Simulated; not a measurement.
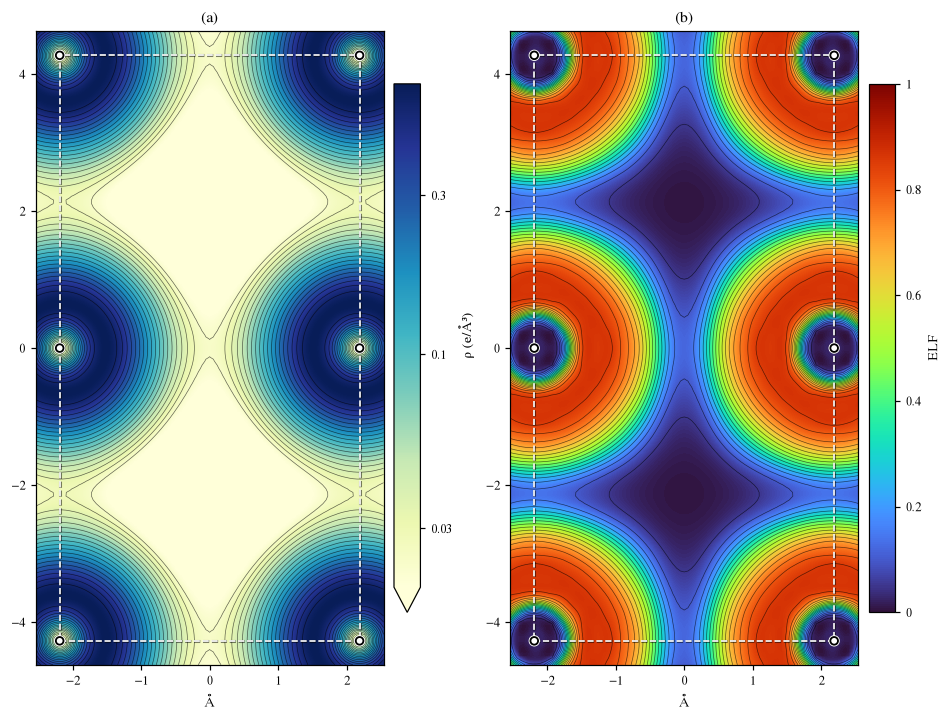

Figure. P. (a) valence charge density (pseudo); (b) ELF on the (11̄0) plane of the conventional cell. Circles mark the nuclei in the plane (P).

Space group Cmmm; changed on purpose from its base cell (strain +0.0350 x Voigt [0, 0, 0, 0, 0, 1], atoms carried along); computed pressure about −4 GPa in this cell; computed without spin polarisation.

Theory: DFT r2SCAN, scalar-relativistic, plane waves, PAW.

Core electrons are frozen (PAW), and the valence fields are smoothed inside the atomic spheres.

Input

```
crystal:
  lattice:
    - [4.2729048574, 0.074775835, 0.0]
    - [0.074775835, 4.2729048574, 0.0]
    - [0.0, 0.0, 4.378]
  atoms:
    - { symbol: P, position: [0.0, 0.0, 0.0] }
basis:
  ecutwfc: 500
kpoints:
  mp_grid: { grid: [12, 12, 12] }
hamiltonian:
  xc: r2scan
scf:
  occupations: { method: gaussian, width: 0.15 }
output:
  forces: true
  stress: true
  eigenvalues: true
  write_density: true
  write_potential: true
  elf: true
  volumetric_format: npy
```

Command:

```sh
dft run input.yaml --threads 1 --pin off --max-ram 2560MiB --backend cpu --events-out ev --progress --plain --runs-dir out
```

Below, planes, directions and counts refer to the conventional cell (a = 5.94 Å, b = 6.15 Å, c = 4.38 Å, α = 90.00°, β = 90.00°, γ = 90.00°).

**Describe what can be read from this map.**

- Atoms in the plane: P.
- P–P (4.27 Å): the density is about 0.03 e/Å³ at the midpoint; the ELF is about 0.15 at the midpoint (no localised pair shows between them).
- P–P (4.38 Å): ρ at the midpoint is about 0.02 e/Å³; the ELF is about 0.10 at the midpoint (no localised pair shows between them).
- Between the atoms the lowest density in this plane is 0.003 e/Å³.

Run time: the r2SCAN single point behind this needed 74 s on one thread of AMD EPYC (Zen 3), with a peak memory of 0.67 GiB. The host was shared, and the program was a development build.
